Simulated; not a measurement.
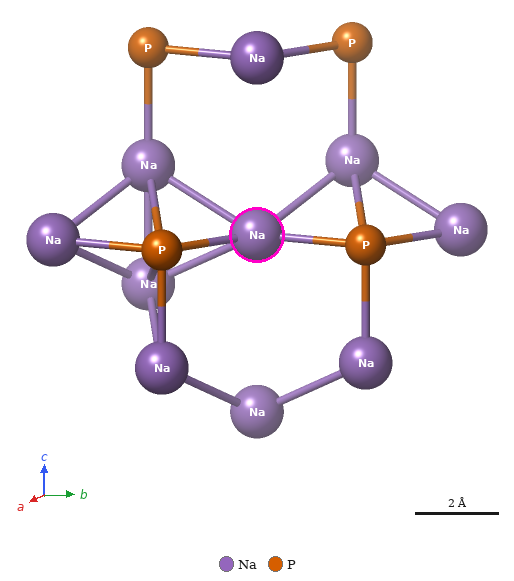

Perfect Na₃P. A ball-and-stick model of the atoms within 6.0 Å of one point, in a slice 3.4 Å thick across the line of sight, seen slightly off an axis.

Method: DFT, PBE, plane-wave PAW, default files, scalar-relativistic. Set-up: plane-wave cutoff 420 eV; k-point mesh 3 × 3 × 2; occupations fermi dirac; smearing width 0.01 eV; collinear spin. The axes drawn are those of the host's conventional cell.

A sodium atom is replaced by barium at the ringed place, in charge state 0. The supercell has 24 sites, and the atoms are relaxed at the host's cell.

How do the neighbours respond?

Answer. In the host the Na atom has 3 P at 2.88 Å, 6 Na at 3.23 Å; the Ba atom ends with 3 P at 3.01 Å, 6 Na at 3.48 Å. Of the host's atoms, a sodium atom moves furthest from its site, by 0.25 Å. The cell's net moment is 0.22 μB. Relaxing the atoms from the host's sites lowers the energy by 0.51 eV.

The relaxed defect, seen from the same direction:

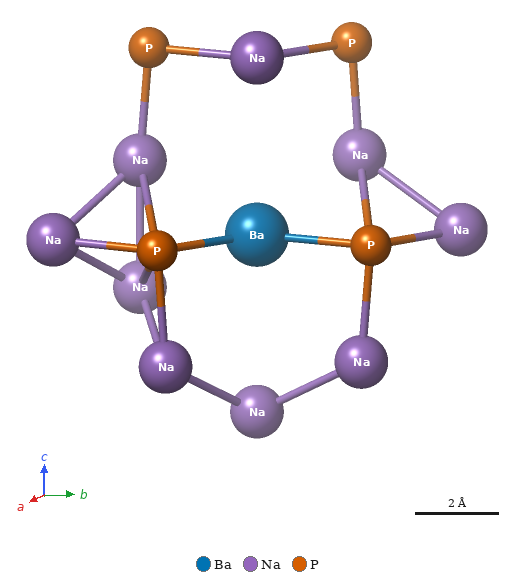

Time and hardware: a run of the calculation behind this (24 atoms in its input) took 4 min of wall time on one thread of Intel Xeon, with a peak memory of 1.5 GiB. The machine was shared with other jobs. The program was a development build.
